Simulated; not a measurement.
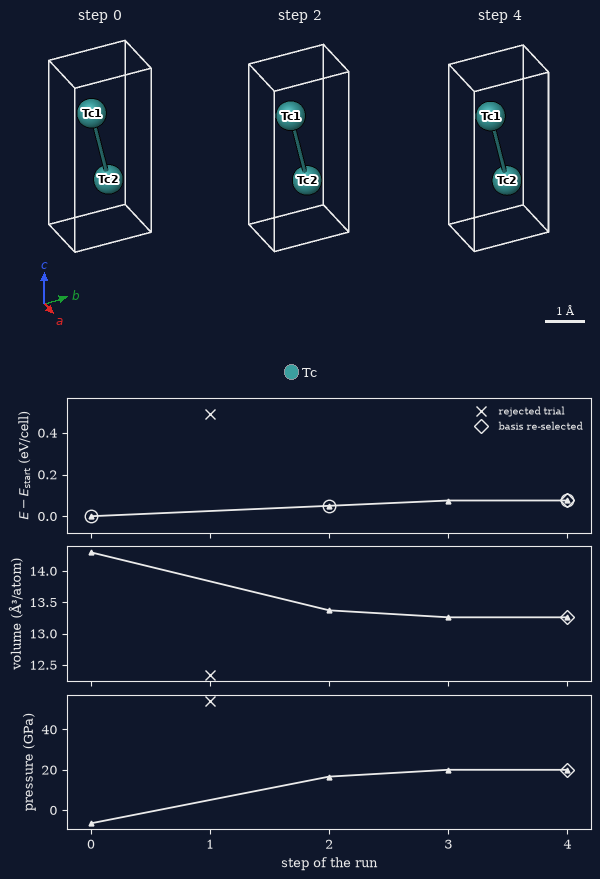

Frames of a relaxation of solid Tc (set up in P6_3/mmc), marked on the history of the run. A ball-and-stick model of the cell of the calculation, seen slightly off an axis.

The run lets cell and atoms move.

All numbers below come from an electronic-structure code, Kohn-Sham DFT of a periodic cell, PBEsol, built-in PAW.

The input:
```yaml
crystal:
  lattice:
    - [2.74, 0.0, 0.0]
    - [-1.37, 2.3729096064, 0.0]
    - [0.0, 0.0, 4.398]
  atoms:
    - { symbol: Tc, position: [0.6666666667, 0.3333333333, 0.75] }
    - { symbol: Tc, position: [0.3333333333, 0.6666666667, 0.25] }
hamiltonian:
  xc: pbesol
  pseudopotentials: { kind: paw }
kpoints:
  mp_grid: { grid: [11, 11, 6] }
scf:
  occupations: { method: fermi_dirac, width: 0.05 }
output:
  forces: true
  stress: true
  eigenvalues: true
relax:
  f_tol: 0.01
  max_steps: 40
  cell: { stress_tol: 0.05, p_target: 20.0 }
```

Run as
```bash
dft run input.yaml --threads 2 --pin off --max-ram 5632MiB --backend cpu --events-out ev --progress --plain --runs-dir out
```

**Describe the path.**

Over 2 accepted moves (4 points after the start) the energy rises by 75.5 meV per cell of the calculation. With the target pressure of 20 GPa, the enthalpy E + pV changes by −0.183 eV per cell of the calculation. All forces vanish by symmetry, so only the cell relaxes. The pressure goes from −6.56 to 19.99 GPa. The line search rejected the trial step at point 1 of the run, counted from 0. At 1 point the geometry stayed and the basis and grid were re-selected for the new cell (energy shift of 0.1 meV per cell of the calculation at most each time). No atom moves by more than 0.005 Å relative to the cell. Cell: a = b 2.740 → 2.672 Å (−2.5 %), c 4.398 → 4.288 Å (−2.5 %). Volume −7.3 %. Some distances before and after: Tc1–Tc1 2.740 → 2.672 Å, Tc1–Tc2 2.709 → 2.641 Å. The space group stays P6_3/mmc (No. 194). Energy changes below include the shifts from bases selected anew. From step 0 to 2: volume −6.5 %, energy +50.0 meV per cell of the calculation. From step 2 to 4: volume −0.8 %, energy +25.5 meV per cell of the calculation.

```json
{"step": "0", "E − E(0), meV/atom": "0.00", "pressure, GPa": "-6.56", "volume, Å³/atom": "14.297", "note": ""}
{"step": "1", "E − E(0), meV/atom": "245.00", "pressure, GPa": "54.25", "volume, Å³/atom": "12.341", "note": "rejected"}
{"step": "2", "E − E(0), meV/atom": "25.00", "pressure, GPa": "16.62", "volume, Å³/atom": "13.372", "note": ""}
{"step": "3", "E − E(0), meV/atom": "37.72", "pressure, GPa": "20.01", "volume, Å³/atom": "13.260", "note": ""}
{"step": "4", "E − E(0), meV/atom": "37.77", "pressure, GPa": "19.99", "volume, Å³/atom": "13.260", "note": "same geometry, new basis"}
```

The PBEsol cell relaxation behind this (2 atoms in its input) took 5.7 s (wall time) on 2 threads of Arm Neoverse V2, with a peak memory of 0.32 GiB. The host was shared, so the time is rough. The program was a development build.
